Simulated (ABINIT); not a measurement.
# Band-structure run of SnO2 (part 3 of 3)

The same run, continued: SnO2 (R-3m, 3 atoms in the cell); Kohn-Sham DFT of a periodic cell, TB-mBJ, JTH PAW LDA v2.0, no spin polarisation (ABINIT 10.8.3); cutoff 761.92 eV, 7×7×7 k-mesh, fermi-dirac of 0.05 eV. The structure derives from a Materials Project entry.

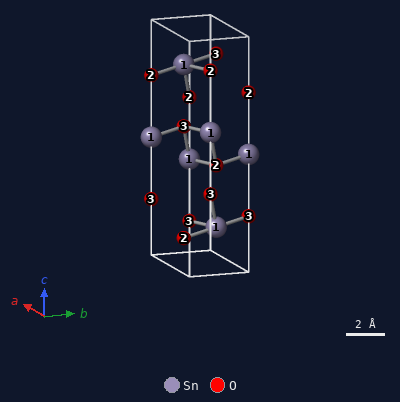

**Figure 1.** The structure as given in the input (ball-and-stick view of the cell 3 times as large as that of the calculation, set on its symmetry axes, seen at an oblique angle; atoms are numbered from 1 in the order of the input).

What the program printed, continued
```
  -0.63359   -0.62280   -0.60159   -0.59966   -0.59832   -0.50321   -0.48239   -0.07333
   0.00889    0.01255    0.05032    0.11686    0.12129    0.40008    0.54998    0.57557
   0.59006    0.70551    0.70711    0.74835    0.85683    0.94035    0.95935
 kpt#  15, nband= 23, wtk=  1.00000, kpt=  0.5000  0.1599 -0.1599 (reduced coord)
  -0.62959   -0.62781   -0.60098   -0.59946   -0.59916   -0.49354   -0.48990   -0.07477
   0.00908    0.01149    0.04661    0.11917    0.12159    0.40260    0.56268    0.57311
   0.57967    0.68889    0.71664    0.76667    0.86015    0.90021    0.96868
 kpt#  16, nband= 23, wtk=  1.00000, kpt=  0.5000  0.1919 -0.1919 (reduced coord)
  -0.63154   -0.62546   -0.60113   -0.59989   -0.59859   -0.49880   -0.48558   -0.07502
   0.00478    0.01402    0.05107    0.12081    0.12102    0.40116    0.55635    0.55901
   0.59719    0.67459    0.72218    0.79450    0.85896    0.87589    0.97551

== END DATASET(S) ==============================================================
================================================================================

 -outvars: echo values of variables after computation  --------
            acell      1.8897261259E+00  1.8897261259E+00  1.8897261259E+00 Bohr
           etotal1    -8.2027753835E+01
            fcart1     9.9999999999E+99  9.9999999999E+99  9.9999999999E+99
                       9.9999999999E+99  9.9999999999E+99  9.9999999999E+99
                       9.9999999999E+99  9.9999999999E+99  9.9999999999E+99
            rprim      1.6170930752E+00  9.3362912230E-01  4.8005925840E+00
                      -1.6170930752E+00  9.3362912230E-01  4.8005925840E+00
                       0.0000000000E+00 -1.8672582446E+00  4.8005925840E+00
           strten1     9.9999999999E+99  9.9999999999E+99  9.9999999999E+99
                       9.9999999999E+99  9.9999999999E+99  9.9999999999E+99
           xangst      2.7734246398E-17 -1.3847289847E-17  7.2008888760E+00
                      -2.9264580480E-16 -3.3510088449E-18  1.0986108123E+01
                       9.4785868410E-18 -3.5726360785E-18  3.4156696294E+00
             xred      5.0000000000E-01  5.0000000000E-01  5.0000000000E-01
                       7.6283000000E-01  7.6283000000E-01  7.6283000000E-01
                       2.3717000000E-01  2.3717000000E-01  2.3717000000E-01
 Calculation completed.
```

The run was set up as follows.

Input file
```
# Datasets: ground state, then fixed potential
ndtset 2

# Pseudopotentials
pp_dirpath "./"
pseudos "Sn.LDA_PW-JTH.xml, O.LDA_PW-JTH.xml"

# Structure
acell 3*1.0 Angstrom
rprim
     1.6170930752     0.9336291223     4.8005925840
    -1.6170930752     0.9336291223     4.8005925840
     0.0000000000    -1.8672582446     4.8005925840
ntypat 2
znucl 50 8
natom 3
typat 1 2 2
xred
     0.5000000000     0.5000000000     0.5000000000
     0.7628300000     0.7628300000     0.7628300000
     0.2371700000     0.2371700000     0.2371700000

# Plane-wave basis
ecut 28.0
pawecutdg 50.0

# Exchange and correlation
ixc -208012
usekden 1
pawxcdev 0

# Bands and occupations
occopt 3
tsmear 0.05 eV

# SCF cycle
nstep 100
diemix 0.3
optforces 0
optstress 0

# Output
iomode 3
prtwf 0
prteig 0
prtebands 0
prtden1 1
prtkden1 1
prtvha1 1
prtvclmb1 1
prtpot1 1

# Dataset 1
kptopt1 1
ngkpt1 7 7 7
nshiftk1 1
shiftk1 0.0 0.0 0.0
nband1 17
tolvrs1 1.0e-7

# Dataset 2: bands along G-L-B1
iscf2 -2
getden2 1
getkden2 1
nband2 23
nbdbuf2 4
tolwfr2 1.0e-11
kptopt2 -2
ndivsm2 6
prteig2 1
prtvol2 -3
kptbounds2
     0.0000000000     0.0000000000     0.0000000000
     0.5000000000     0.0000000000     0.0000000000
     0.5000000000     0.1918821804    -0.1918821804
```

Launched with:
```bash
abinit run.abi > log 2>&1
```

Results in brief

| quantity | value |
| --- | --- |
| outcome | converged |
| space group (tolerance 0.01 Å) | R-3m (166) |
| electrons treated | 26 |
| Fermi energy of the self-consistent step | 4.977 eV |
| gap on the k-point mesh | 3.63 eV |
| gap on the band path | 3.65 eV |
| hardware | 1 thread of AMD EPYC (Zen 5), 32 GiB of memory available, shared host |
| wall time | 10 min |
| peak memory | 0.27 GiB |
